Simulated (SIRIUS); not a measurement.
**A series of single points on MnSe**

System: MnSe (2 atoms in the cell).
Method: Kohn-Sham DFT of a periodic cell, PBEsol, dojo-sr-pbesol-0.4.1-standard, spin-polarised (SIRIUS 7.12.0).

The 7 runs differ only in the geometry, by an even scaling of the cell at fixed fractional positions. The structure derives from a Materials Project entry.

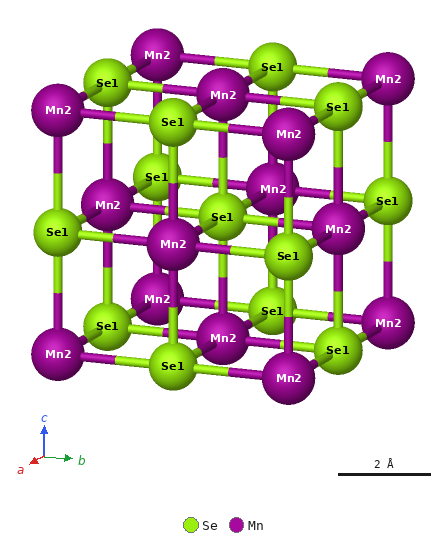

Figure 1. The structure of run 4 (ball-and-stick view of the cell 4 times as large as that of the calculation, set on its symmetry axes, seen slightly off an axis; atoms are numbered from 1 in the order of the input). An atom can appear more than once, as a periodic image.

## Input of run 4
```
{
  "control": {
    "processing_unit": "cpu",
    "verbosity": 2,
    "num_bands_to_print": 24,
    "print_forces": true,
    "print_stress": true
  },
  "parameters": {
    "electronic_structure_method": "pseudopotential",
    "xc_functionals": ["XC_GGA_X_PBE_SOL", "XC_GGA_C_PBE_SOL"],
    "gk_cutoff": 9.8,
    "pw_cutoff": 19.6,
    "ngridk": [8, 8, 8],
    "shiftk": [0, 0, 0],
    "smearing": "fermi_dirac",
    "smearing_width": 0.0018374661,
    "num_bands": 24,
    "num_mag_dims": 1,
    "num_dft_iter": 100,
    "energy_tol": 1e-08,
    "density_tol": 1e-06
  },
  "iterative_solver": {
    "type": "davidson",
    "min_tolerance": 1e-10
  },
  "mixer": {
    "type": "anderson",
    "beta": 0.5,
    "max_history": 8
  },
  "settings": {
    "tol_ne": 1e-10,
    "pseudo_grid_cutoff": 6.5,
    "smooth_initial_mag": true
  },
  "unit_cell": {
    "lattice_vectors": [
      [0.0, 0.707106781187, 0.707106781187],
      [0.707106781187, 0.0, 0.707106781187],
      [0.707106781187, 0.707106781187, 0.0]
    ],
    "lattice_vectors_scale": 7.3073296697,
    "atom_coordinate_units": "lattice",
    "atom_types": ["Se", "Mn"],
    "atom_files": {
      "Se": "Se.json",
      "Mn": "Mn.json"
    },
    "atoms": {
      "Se": [
        [0.5, 0.5, 0.5, 0.0, 0.0, 0.0]
      ],
      "Mn": [
        [0.0, 0.0, 0.0, 0.0, 0.0, 4.0]
      ]
    }
  }
}
```

Command:
```bash
upf_to_json Se.upf
upf_to_json Mn.upf
OMP_NUM_THREADS=4 sirius.scf --input=sirius.json --output=out.json --task=0
```

Lattice vectors (Å) and fractional positions of run 4:
```
   0.000000    2.734292    2.734292
   2.734292    0.000000    2.734292
   2.734292    2.734292    0.000000
Se  0.500000  0.500000  0.500000
Mn  0.000000  0.000000  0.000000
```

Run 3 has the same physical settings and fractional positions; its lattice vectors (Å) are:
```
   0.000000    2.715940    2.715940
   2.715940    0.000000    2.715940
   2.715940    2.715940    0.000000
```

## Results, with one run withheld

| run | volume per atom (Å³) | free energy per atom, from the lowest run given (meV) | pressure (GPa) |
| --- | --- | --- | --- |
| 1 | 19.216 | 0.00 | −2.42 |
| 2 | 19.625 | 7.89 | −3.79 |
| 3 | 20.034 | ? | ? |
| 4 | 20.443 | 32.91 | −5.87 |
| 5 | 20.851 | 48.78 | −6.58 |
| 6 | 21.260 | 66.32 | −7.18 |
| 7 | 21.669 | 85.32 | −7.73 |

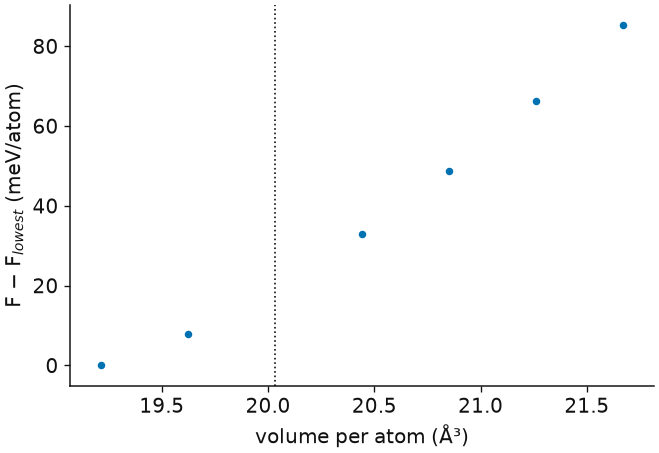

Figure 2. Free energy per atom of the runs given; the dotted line marks run 3.

Estimate the energy of run 3 from the others.

A cubic polynomial in V^(−2/3) (the Birch–Murnaghan form), fitted to the 6 runs given, misses them by at most 0.05 meV per atom. With x = V^(−2/3) − 0.13359 Å⁻², it reads F = 34.256 − 8507.4 x + 4.0797e+05 x² + 6.8823e+06 x³ (meV per atom). At run 3 it gives 19.08 meV per atom, and the run itself gives 19.07. The slope of the fit gives a pressure −dF/dV of −4.92 GPa there, and the run prints −4.97 GPa. The fit has no minimum inside this range.

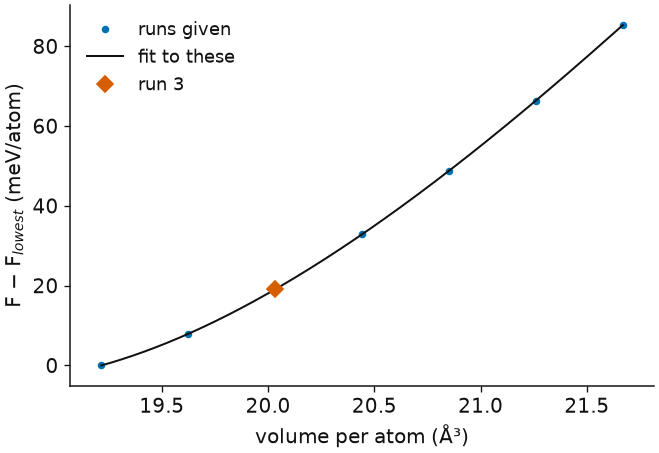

Figure 3. The fit and the withheld run.

## Some lines of the output (run 3)
```
[...]
[find] Efermi                         :       0.42227468
[find] Total energy                   :    -229.91427703 (Ha),    -459.82855405 (Ry)
[find] Free energy (E-TS)             :    -229.91447030 (Ha),    -459.82894060 (Ry)
[find] Efermi                         :       0.42228690
[find] Total energy                   :    -229.91427706 (Ha),    -459.82855412 (Ry)
[find] Free energy (E-TS)             :    -229.91447031 (Ha),    -459.82894061 (Ry)
[find] Efermi                         :       0.42228308
[find] Total energy                   :    -229.91427705 (Ha),    -459.82855410 (Ry)
[find] Free energy (E-TS)             :    -229.91447031 (Ha),    -459.82894062 (Ry)
[find] Efermi                         :       0.42228760
[find] Total energy                   :    -229.91427705 (Ha),    -459.82855411 (Ry)
[find] Efermi                         :       0.42228755
[find] Efermi                         :       0.42228784
[find] Efermi                         :       0.42228816
```

Time and hardware: 7 timed runs behind this (PBEsol single point; inputs of 2 atoms) took 34 to 46 s of wall time each (median 36 s), on 4 threads of Intel Xeon 6975P-C (Granite Rapids). The hosts were shared with other jobs.
